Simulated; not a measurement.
System: WSi₂, space group I4/mmm (No. 139), 3 atoms in the primitive cell.

```
W Si
1.0
    -1.60690    1.60690    3.91495
     1.60690   -1.60690    3.91495
     1.60690    1.60690   -3.91495
W Si
1 2
Cartesian
  0.0000 0.0000 0.0000
  0.0000 0.0000 5.2092
  0.0000 0.0000 2.6207
```

PBEsol, all-electron LAPW, no spin polarisation, no spin-orbit coupling, 12×12×12 k mesh, Fermi-Dirac smearing of 0.05 eV.

Predict the main features of the band structure. The path is Γ–X–Y–Σ–Γ–Z–Σ1–N.

A metal: 2 bands cross the Fermi level along this path. Bands cross the Fermi level on Γ–X, Σ–Γ, Γ–Z and Z–Σ1, and not on X–Y, Y–Σ and Σ1–N. At Z the nearest levels lie 0.52 eV below and 0.77 eV above the Fermi level.

Spin-orbit coupling is left out, which matters for W. Bands are joined in order of energy, so crossings between the computed points show as kinks or gaps. In reduced coordinates of the cell that was run, X is (0, 0, 0.5), Y is (−0.084, 0.084, 0.5), Σ is (−0.292, 0.292, 0.292), Z is (0.5, 0.5, −0.5), Σ1 is (0.292, 0.708, −0.292) and N is (0, 0.5, 0).

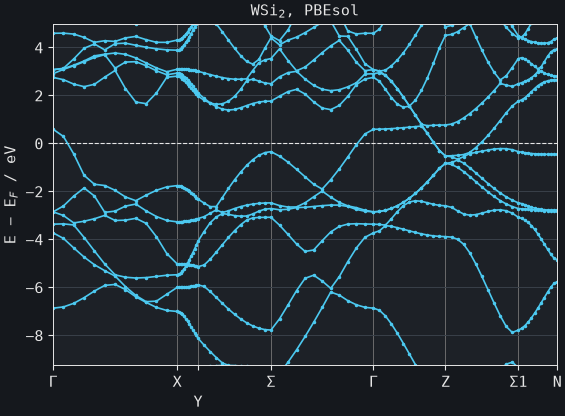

Band structure. Energies are counted from the Fermi level. The path runs straight from each named point to the next.

Cost: the PBEsol band structure behind this (3 atoms in its input) took 16 s of wall time on 2 threads of Intel Xeon 6975P-C (Granite Rapids), with a peak memory of 0.68 GiB. Command: `dft run input.yaml --threads 2 --pin off --max-ram 8192MiB --backend cpu --events-out ev --progress --plain --runs-dir out`. The host was shared with other jobs. The program was a development build.
